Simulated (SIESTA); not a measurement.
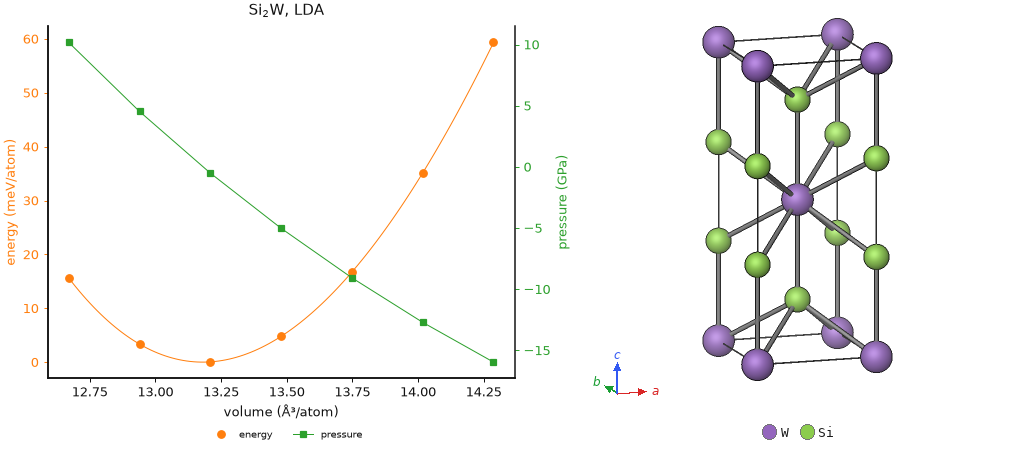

The plot gives the computed energy and pressure against volume for Si₂W, space group I4/mmm (No. 139). The conventional cell is drawn beside the plot.

Cell as given: a = 4.527 Å, b = 4.527 Å, c = 4.527 Å, α = 138.42°, β = 138.42°, γ = 60.27°; 3 atoms.

How it was computed, with SIESTA 5.4.2: DFT in numerical atomic orbitals with pseudopotentials, no spin polarisation; energies at scaled volumes of the given cell, shape and fractions fixed, counted from the fit's minimum, third-order Birch-Murnaghan fit. Level: LDA.

k mesh 12×12×12; occupations Fermi–Dirac; smearing width 0.05 eV; potentials PseudoDojo 0.4 standard, converted to PSML, two zetas on semicore shells; program settings basis DZP, mesh cutoff 800 Ry.

> Give the fitted equation-of-state parameters.

A third-order Birch–Murnaghan fit gives V0 = 13.18 Å³/atom, B0 = 236 GPa and B′ = 4.4.

> Read off the course of the pressure.

It falls from 10.17 GPa at volume 12.67 Å³/atom to −15.96 GPa at 14.29 Å³/atom, and changes sign near 13.18 Å³/atom.

Keep in mind: mulliken charges mean little with such far-reaching orbitals; short basis over semicore shells; the atomic fractions, and in a volume scan the shape, are frozen while scaling, which makes layered, chain and framework solids too stiff.

Wall time of the runs with 3 atoms in the input, where recorded: LDA single point (6 runs), 2.3 to 2.9 min each; LDA equation of state, 19 min. They ran on one thread of Intel Xeon 6975P-C (Granite Rapids). Each time covers all that its run computed. The hosts were shared, so the times are rough.
